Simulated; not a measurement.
System: HfO$_{2}$.

Input file:

```
crystal:
  lattice:
    - [3.5399390313, 0.0, 0.0]
    - [0.0, 3.5399390313, 0.0]
    - [0.0, 0.0, 5.1297059676]
  atoms:
    - { symbol: Hf, position: [0.5, 0.5, 0.5] }
    - { symbol: Hf, position: [0.0, 0.0, 0.0] }
    - { symbol: O, position: [0.0, 0.5, 0.6999634551] }
    - { symbol: O, position: [0.5, 0.0, 0.8000365449] }
    - { symbol: O, position: [0.5, 0.0, 0.3000365449] }
    - { symbol: O, position: [0.0, 0.5, 0.1999634551] }
basis:
  ecutwfc: 420
kpoints:
  mp_grid: { grid: [6, 6, 4] }
hamiltonian:
  xc: pbe
scf:
  occupations: { method: gaussian, width: 0.02 }
output:
  forces: true
  stress: true
  eigenvalues: true
  write_density: true
  write_potential: true
  elf: true
  volumetric_format: npy
relax:
  adjacent_minimum: "off"
  f_tol: 0.01
  max_steps: 30
  cell: { stress_tol: 0.1, fix: [volume] }
```

Launched as:

```sh
dft run input.yaml --threads 2 --pin off --max-ram 5120MiB --backend cpu --events-out ev --progress --plain --runs-dir out
```

Below, planes, directions and counts refer to the conventional cell (a = 3.55 Å, b = 3.55 Å, c = 5.10 Å, α = 90.00°, β = 90.00°, γ = 90.00°).

The fields are those of the run's last geometry, not of the input's.

Space group P4₂/nmc; a structure from a database of computed crystals, not necessarily the ambient phase; changed on purpose from its base cell (volume × 0.94, shape and atoms relaxed); computed pressure about 13 GPa in this cell.

The calculation used an electronic-structure code, DFT PBE, scalar-relativistic, plane waves, PAW.

**Predict the valence pseudo-density and electron localisation function between the atoms.**

Hf–O (2.06 Å): ρ at the midpoint is about 0.82 e/Å³; the ELF peaks at about 0.85 in the valence shell of O, 0.6 Å from its nucleus, and drops to about 0.20 between the two atoms (no localised pair shows between them).
Hf–O (2.32 Å): ρ is about 0.4 e/Å³ halfway; the ELF peaks at about 0.85 in the valence shell of O, 0.6 Å from its nucleus, and drops to about 0.10 between the two atoms (no shared electron pair shows on this line).

**Does the calculation make it a metal, or give it a gap?**

It is gapped, with a Kohn–Sham gap of 4.6 eV on the k-point mesh, an upper bound to the gap of this method.

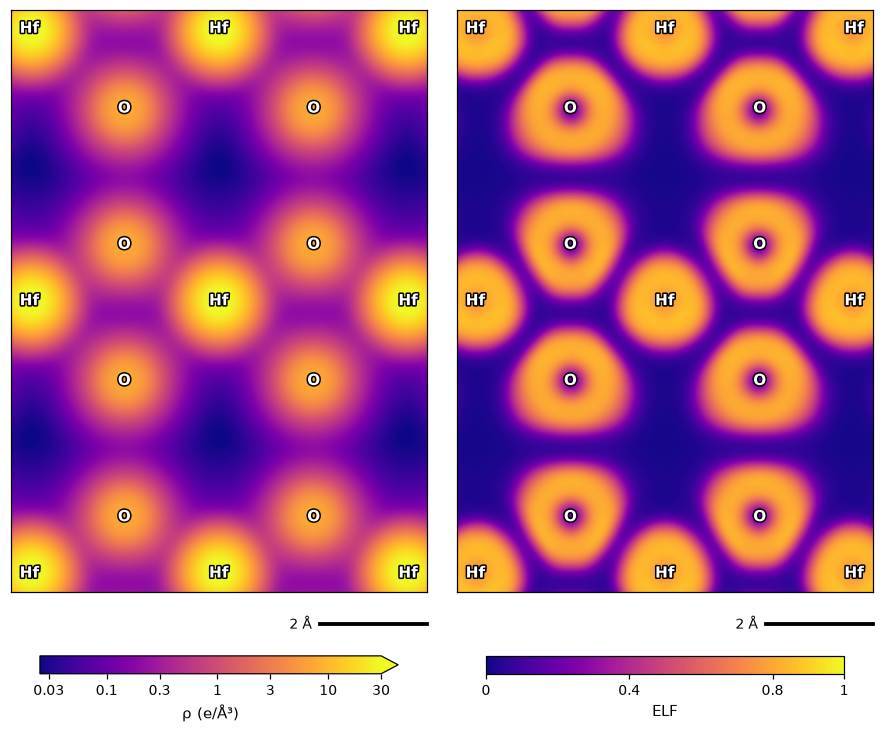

Computed valence pseudo-density and electron localisation function on the (100) plane of the conventional cell, in this order. 
